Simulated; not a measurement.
## Run report: GaAgSeS, band-structure calculation (part 2 of 2)

Continued. System: GaAgSeS (8 atoms in the cell). Method: DFT, HSE06, plane waves, PAW, no spin polarisation; cutoff 420 eV, 4×4×4 k-mesh, fixed occupations. The structure derives from a Materials Project entry. The geometry comes from this level: r2SCAN.

Geometry of the input (Å; fractional positions):
```
-2.8818  2.9944  5.3514
2.8818  -2.9944  5.3514
2.8818  2.9944  -5.3514
Ga 0.1271  0.8771  0.2500
Ga 0.3729  0.6229  0.7500
Ag 0.6442  0.3942  0.2500
Ag 0.8558  0.1058  0.7500
Se 0.2500  0.5235  0.2735
Se 0.7500  0.9765  0.2265
S  0.4535  0.2500  0.7035
S  0.0465  0.7500  0.7965
```

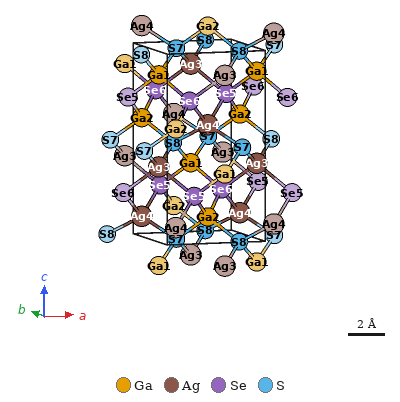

*The structure as given in the input (ball-and-stick view of the cell 2 times as large as that of the calculation, set on its symmetry axes, seen slightly off an axis; neighbours outside the cell are drawn fainter; atoms are numbered from 1 in the order of the input). An atom can appear more than once, as a periodic image.*

### What the program printed, continued
```
SCF iter   1: F=—  HF=-35505.368920 eV  |F-HF|=—  |Δ(HF+E_count)|=         —  Δρ=5.55e-5  dr2=4.39e-6  ethr=9.82e-7  ⟨swp⟩=3.4  Hψ=2485  notcnv=0
preconditioner: auto → none  [insulator: Δε(μ)=1.861 eV  Ē_g=13.219 eV  n_scr=60 (ndim 8)  ℏωp=23.2 eV  f_vac=0.102]
SCF iter   2: F=—  HF=-35505.368925 eV  |F-HF|=—  |Δ(HF+E_count)|=   4.93e-6  Δρ=3.27e-5  dr2=1.39e-6  ethr=3.68e-9  ⟨swp⟩=4.9  Hψ=4093  notcnv=0  defer=1
SCF iter   3: F=—  HF=-35505.368924 eV  |F-HF|=—  |Δ(HF+E_count)|=   2.82e-7  Δρ=1.45e-5  dr2=2.06e-7  ethr=1.15e-9  ⟨swp⟩=3.0  Hψ=2658  notcnv=0
SCF iter   4: F=—  HF=-35505.368925 eV  |F-HF|=—  |Δ(HF+E_count)|=   2.17e-7  Δρ=5.53e-6  dr2=2.41e-8  ethr=1.76e-10  ⟨swp⟩=5.3  Hψ=3247  notcnv=0  defer=8
SCF iter   5: F=—  HF=-35505.368925 eV  |F-HF|=—  |Δ(HF+E_count)|=   1.02e-8  Δρ=1.25e-6  dr2=2.79e-9  ethr=2.11e-11  ⟨swp⟩=4.0  Hψ=3264  notcnv=0
SCF iter   6: F=-35505.368925 eV  HF=-35505.368925 eV  |F-HF|=0.00e0  |Δ(HF+E_count)|=  5.82e-11  Δρ=3.15e-7  dr2=3.66e-10  ethr=2.70e-12 (applied; sched 1.44e-12)  ⟨swp⟩=3.0  Hψ=2474  notcnv=0
SCF 3 converged in 6 iterations: F = -35505.368925 eV  dr2 = 3.66e-10
  Residual-converged pass: ⟨swp⟩=2.9  Hψ=2920  notcnv=0  max |occ|·‖R‖ = 8.5e-7 eV (tolerance 8.9e-7 eV)  dr2=3.68e-10  dr2_onsite=7.70e-11  max |Δocc| = 0.0e0
  greatest PAW one-centre occupation: 1.001 electrons in one spin orbital (limit 2), on the Ag atom at site 3 (counted from 0), in its partial waves of l = 0
hybrid outer 2: dexx = +3.232e-6 eV, tail = 1.02e-7 eV, Δε = 1.99e-3 eV (about 6.01e-5 eV left of the loop's levels), ΔF = 7.64e-3 eV/Å (tail 1.09e-3)
Exchange kernel: α = 0.2500, screened, ω = 0.2079 Å⁻¹, Wigner–Seitz truncation, v(0) = 1046.7606 eV·Å³, q-mesh 4×4×4, nearest image of the exchange supercell L = 23.05 Å, pair-density grid 24×24×24, without the augmentation charges, whose exchange is taken in its separable form by FFT convolution over the k-point mesh (sized by the pseudopotential files, 36×36×36 at the most), smooth part of the exact exchange by density-matrix convolution
Frozen-core exchange: fock
SCF iter   1: F=—  HF=-35505.368925 eV  |F-HF|=—  |Δ(HF+E_count)|=         —  Δρ=2.45e-6  dr2=6.00e-9  ethr=4.71e-10  ⟨swp⟩=6.0  Hψ=2719  notcnv=0
preconditioner: auto → none  [insulator: Δε(μ)=1.862 eV  Ē_g=13.219 eV  n_scr=60 (ndim 8)  ℏωp=23.2 eV  f_vac=0.102]
SCF iter   2: F=-35505.368925 eV  HF=-35505.368925 eV  |F-HF|=1.24e-10  |Δ(HF+E_count)|=   1.96e-9  Δρ=6.30e-7  dr2=6.50e-10  ethr=5.15e-12  ⟨swp⟩=4.0  Hψ=3356  notcnv=0
SCF 4 converged in 2 iterations: F = -35505.368925 eV  dr2 = 6.50e-10
  Residual-converged pass: ⟨swp⟩=3.0  Hψ=2336  notcnv=0  max |occ|·‖R‖ = 1.2e-6 eV (tolerance 1.2e-6 eV)  dr2=6.50e-10  dr2_onsite=1.42e-10  max |Δocc| = 0.0e0
```

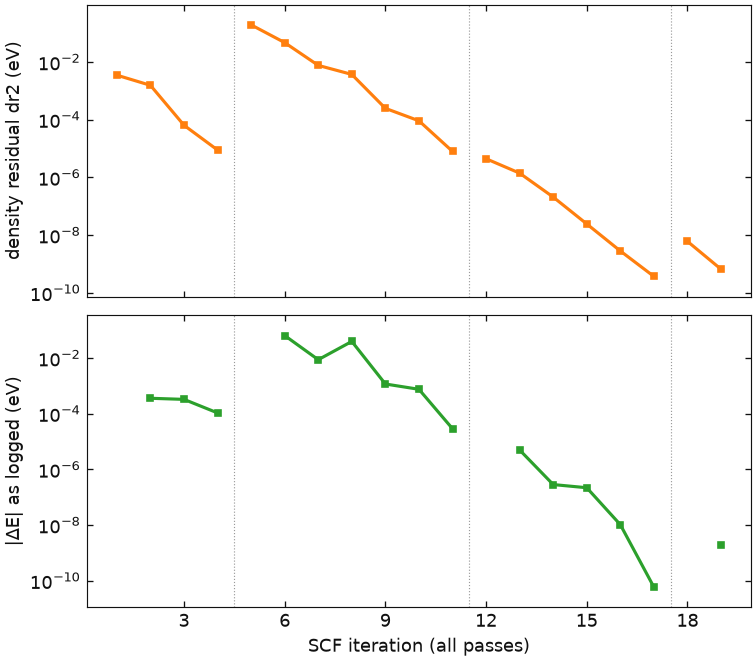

*Convergence of the self-consistent field: density residual dr2 and size of the energy change against the SCF iteration. The run starts with a semilocal functional; after that each stretch between dotted lines is one SCF of the hybrid functional between two exact rebuilds of the exchange operator by the outer loop. Early passes are stopped at a loose threshold.*

The passes take 4, 7, 6 and 2 iterations.

```
hybrid outer 3: dexx = +2.478e-9 eV, tail = 1.63e-9 eV, Δε = 1.70e-4 eV (about 3.00e-5 eV left of the loop's levels), ΔF = 2.10e-4 eV/Å (tail 1.52e-4)
the search or the solves at the SCF's close seem to have found levels that the self-consistency loop had missed (the run counts 1). By its estimate they hold under 1e-12 electrons; where the run keeps them, the occupations were computed again with them
NSCF: frozen V_eff on 9 k-points
hybrid SCF converged: 3 outer / 15 inner (+4 warm-up), last move |dexx| = 2.48e-9 eV, tail = 1.63e-9 eV
Stability not checked: this state was not tested for a lower state beside it, because the functional holds exact exchange (a hybrid, or Hartree-Fock), whose exchange loop this test does not read (fock_operator; see scf.lower_state_search)
Free energy (F): -35505.368925 eV
Frozen-core exchange: fock
Harris-Foulkes:  -35505.368925 eV  (|F-HF|=1.24e-10)
Internal energy: -35505.368925 eV  (E = F + TS)
E sigma→0 (E₀):  -35505.368925 eV
Fermi energy:    6.859708 eV
--- Per-component energies (eV) ---
  E_band       = -1943.635853
  E_kinetic    = 1737.348021
  E_local      = -16184.380280  (includes V_loc(G=0)·N_el)
  E_nonlocal   = -113.209664
  E_hartree    = 7550.984522
  E_xc         = -726.813910
  E_vxc        = -759.186189  (∫ρ·V_xc dr)
  E_exx        = -416.033190  (= α·E_x^exact, valence–valence)
  E_paw        = -16591.925421  (= ΣΔE_a)
  E_vpaw       = -894.108616  (= ΣTr[D̂ρ^β])
  E_aug_tail   = -0.000835  (compensation charges beyond the density's cutoff)
  E_ewald      = -10758.076313
  E_core_change = -3.261856  (= ΣΔE_core)
  E_smearing   = -0.000000  (= −TS)
  E_closure    = 0.000000  (closes the sum)
  Σ components = -35505.368925   (vs F -35505.368925, Δ=0.00e0)
--- Forces (eV/Å), atoms counted from 1 ---
  atom   1  Ga     0.00000000     0.00000000    -0.00629349
  atom   2  Ga     0.00000000     0.00000000     0.00629349
  atom   3  Ag     0.00000000     0.00000000    -0.04704755
  atom   4  Ag     0.00000000     0.00000000     0.04704755
  atom   5  Se     0.03545814    -0.00000000    -0.00000000
  atom   6  Se    -0.03545814     0.00000000     0.00000000
  atom   7  S      0.00000000    -0.05654343    -0.00000000
  atom   8  S      0.00000000     0.05654343    -0.00000000
  max |Σ_I F_I| component: 2.08e-17 eV/Å
--- Stress (GPa, compression-positive) ---
        0.621182      -0.000000       0.000000
       -0.000000       0.536404       0.000000
        0.000000       0.000000       0.624541
  P = ⅓ Tr σ = 0.5940 GPa (5.940 kbar)
--- Band table (eV; the first three rows and the last of 18) ---
  k-point 0: bands = ["-88.0191", "-88.0190", "-50.2376", "-50.2361", "-50.2187", "-50.2176", "-50.2142", "-50.2121", "-43.8894", "-43.8893", "-43.8862", "-43.8861", "-43.8319", "-43.8318", "-43.7910", "-43.7908", "-43.7828", "-43.7827", "-10.5472", "-10.5275", "-10.4980", "-10.4202", "-10.4085", "-10.3999", "-10.3400", "-10.3347", "-10.3298", "-10.3199", "-8.0254", "-6.4599", "-6.3288", "-6.3229", "-0.8980", "1.3214", "1.8332", "2.1509", "2.2384", "2.3263", "2.5578", "2.6497", "2.7343", "2.8128", "3.1820", "3.2571", "3.3307", "3.4169", "3.9237", "4.2851", "4.6316", "4.8377", "5.1042", "6.5064", "6.7327", "6.8597", "8.7215", "10.4655", "11.2209", "12.6576", "12.7822", "12.8098"]
  k-point 1: bands = ["-88.0191", "-88.0190", "-50.2374", "-50.2364", "-50.2185", "-50.2177", "-50.2139", "-50.2124", "-43.8894", "-43.8893", "-43.8862", "-43.8861", "-43.8319", "-43.8318", "-43.7909", "-43.7909", "-43.7828", "-43.7827", "-10.5415", "-10.5290", "-10.4924", "-10.4269", "-10.4170", "-10.4057", "-10.3375", "-10.3325", "-10.3303", "-10.3218", "-7.7492", "-6.6766", "-6.4649", "-6.3654", "-0.5973", "0.7709", "1.8288", "2.0298", "2.2396", "2.3189", "2.5346", "2.7031", "2.8204", "3.0579", "3.1925", "3.3283", "3.3862", "3.6876", "4.0590", "4.2356", "4.6609", "4.9825", "5.5421", "5.6183", "6.2441", "6.4861", "10.1550", "10.9713", "11.7009", "11.9187", "12.8661", "13.0234"]
  k-point 2: bands = ["-88.0191", "-88.0191", "-50.2370", "-50.2369", "-50.2181", "-50.2181", "-50.2132", "-50.2132", "-43.8894", "-43.8894", "-43.8862", "-43.8862", "-43.8319", "-43.8319", "-43.7909", "-43.7909", "-43.7828", "-43.7828", "-10.5342", "-10.5328", "-10.4668", "-10.4647", "-10.4123", "-10.4119", "-10.3334", "-10.3330", "-10.3268", "-10.3267", "-7.1778", "-7.1585", "-6.5152", "-6.4992", "0.0162", "0.0723", "1.7239", "1.9765", "2.3171", "2.4114", "2.5990", "2.6023", "2.8320", "2.8690", "2.9524", "3.0069", "3.3258", "3.6725", "4.2191", "4.2858", "5.2791", "5.3301", "5.8706", "6.0881", "6.2908", "6.5879", "9.9541", "10.0553", "11.7141", "11.8098", "13.0618", "13.2211"]
  k-point 17: bands = ["-88.0191", "-88.0190", "-50.2377", "-50.2361", "-50.2188", "-50.2175", "-50.2141", "-50.2122", "-43.8894", "-43.8893", "-43.8862", "-43.8861", "-43.8319", "-43.8318", "-43.7910", "-43.7908", "-43.7828", "-43.7827", "-10.5496", "-10.5025", "-10.4898", "-10.4698", "-10.4046", "-10.3921", "-10.3404", "-10.3393", "-10.3234", "-10.3224", "-7.4037", "-7.1553", "-6.4821", "-6.3525", "0.0389", "0.1772", "2.0071", "2.2311", "2.2709", "2.3390", "2.5699", "2.7393", "2.9804", "3.1347", "3.2048", "3.2616", "3.3428", "3.8314", "3.8696", "4.0033", "5.1202", "5.4441", "5.4621", "5.5869", "5.6569", "6.4506", "10.6621", "10.7593", "10.8543", "11.0074", "11.6145", "11.6672"]
```

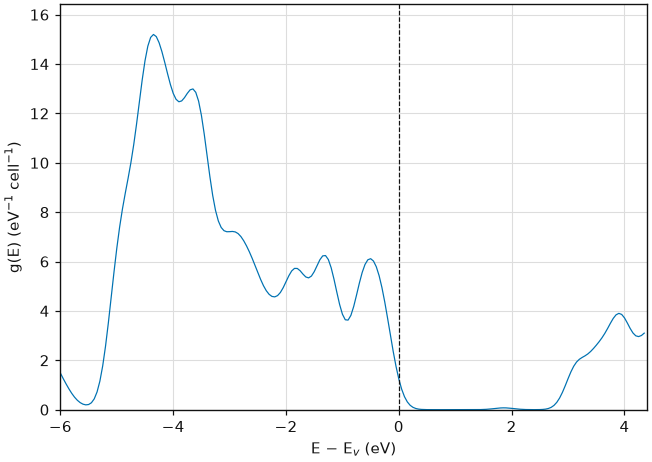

*Density of states (the curve is built from the levels of the k mesh with Gaussians 0.4 eV wide, which also blur the band edges), with energies from the valence-band top.*

There is a gap of 1.86 eV on the k-point mesh. Small ripples come from the finite k-point mesh.

Time and hardware: the HSE06 single point behind this (8 atoms in its input) needed 5.1 min of wall time on 4 threads of Arm Neoverse V1, with a peak memory of 4.8 GiB. Command: `dft run input.yaml --threads 4 --pin off --max-ram 5529MiB --backend cpu --events-out ev --progress --plain --runs-dir out`. The host was shared, and the program was a development build.
